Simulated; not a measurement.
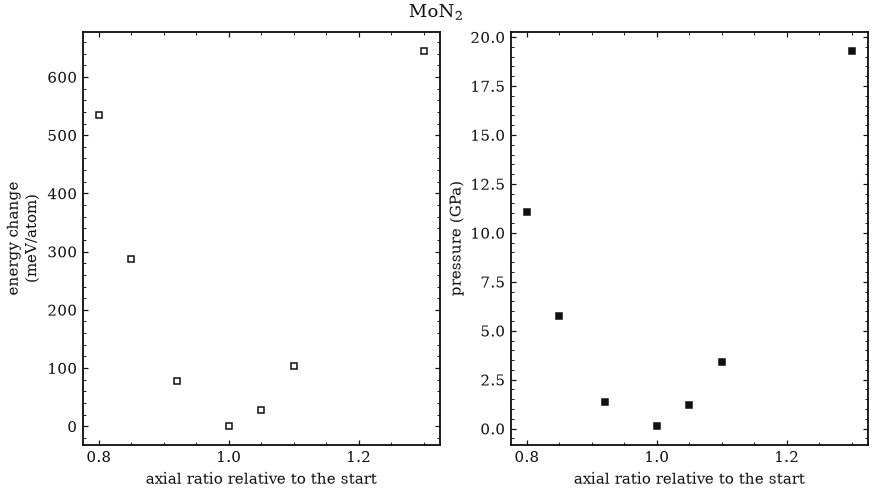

The picture above shows the energy change and pressure against relative axial ratio for MoN₂, space group P4/mbm (No. 127).

The given structure:
```xyz
6
Lattice="4.3331 0.0000 0.0000 0.0000 4.3331 0.0000 0.0000 0.0000 2.7519" Properties=species:S:1:pos:R:3 pbc="T T T"
Mo    2.1665    2.1665    0.0000
Mo    0.0000    0.0000    0.0000
N     3.8473    1.6808    1.3759
N     0.4857    2.6523    1.3759
N     1.6808    0.4857    1.3759
N     2.6523    3.8473    1.3759
```

Method: deformation of a crystal at fixed volume, lengths along the axis scaled against those across it, fractional coordinates fixed, by plane-wave density functional theory with PAW datasets, free energies less that of the undisturbed cell, pressure positive in compression; scalar-relativistic. Level: PBE, no spin polarisation.

wave cutoff 420 eV; k mesh 12×12×20; occupations Gaussian; smearing width 0.15 eV; k shift (0, 0, 0) (mesh steps); start relaxed; path tetragonal; axis direction (0, 0, 1) (Cartesian unit vector).

The points at relative axial ratio 0.96 and 1.20 are left out of the plot. What values does the calculation give there?

| axial ratio relative to the start | energy change (meV/atom) | pressure (GPa) |
| --- | --- | --- |
| 0.96 | 19 | 0.2 |
| 1.20 | 348 | 10.2 |

Keep in mind: the atomic fractions, and in a volume scan the shape, are frozen while scaling, which makes layered, chain and framework solids too stiff.

Cost: 9 of the runs behind this (PBE single point; inputs of 6 atoms) took 9.5 to 13 s of wall time each (median 10 s), on one thread of Intel Xeon 6975P-C (Granite Rapids). Launch command: `dft run input.yaml --threads 1 --pin off --max-ram 2560MiB --backend cpu --events-out ev --progress --plain --runs-dir out`. The hosts were shared with other jobs. The program was a development build.
